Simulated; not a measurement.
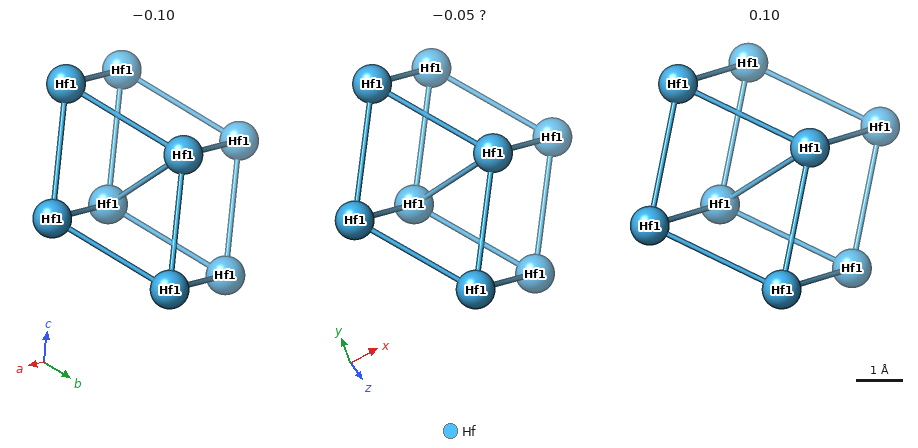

A scan of crystalline Hf (Im-3m): the cell is strained along x alone, with the atoms kept at their fractional coordinates. x, y and z are the Cartesian axes of the input. The picture is a ball-and-stick view of the cell of the calculation, seen slightly off an axis.

All numbers below come from an electronic-structure code, DFT r2SCAN, scalar-relativistic, plane waves, PAW. Set-up: plane-wave cutoff 500 eV; k-point mesh 18 × 18 × 18; occupations gaussian; smearing width 0.15 eV; no spin polarisation. Energies (free energies at the smearing named) are counted from the cell as listed in its source, which wasn't relaxed.

| strain | E − E(ref) (meV/atom) |
| --- | --- |
| −0.1000 | −33.0 |
| −0.0750 | −37.5 |
| −0.0500 | ? |
| −0.0250 | −17.9 |
| 0.0000 | 0.0 |
| 0.0250 | 21.6 |
| 0.0500 | 46.0 |
| 0.0750 | 73.0 |
| 0.0875 | 87.5 |
| 0.1000 | 102.9 |

Estimate the missing energy from the other rows, and compare with the calculation.

A straight line between the two neighbours gives −27.7 meV/atom. A cubic through the four nearest rows (−0.1000, −0.0750, −0.0250, 0.0000) gives, with Lagrange weights, (−0.1667)(−33.0) + (0.6667)(−37.5) + (0.6667)(−17.9) + (−0.1667)(0.0) = −31.4 meV/atom. The calculation gives −31.1 meV/atom, so the cubic is 0.3 meV/atom too low and the straight line 3.4 meV/atom too high, as the curve bends upwards here.

The whole profile:

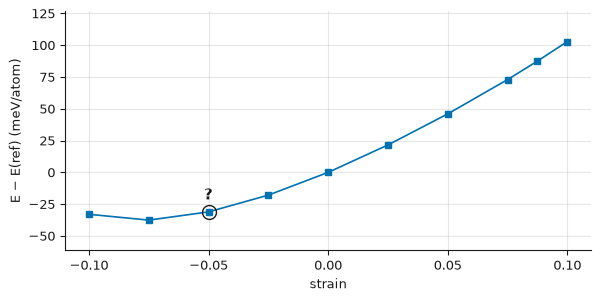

Run times: 10 of the runs behind this (r2SCAN single point) took 14 to 33 s of wall time each (median 24 s), on one thread of Arm Neoverse V1. Launch command: `dft run input.yaml --threads 1 --pin off --max-ram 2560MiB --backend cpu --events-out ev --progress --plain --runs-dir out`. The hosts were shared, and the program was a development build.
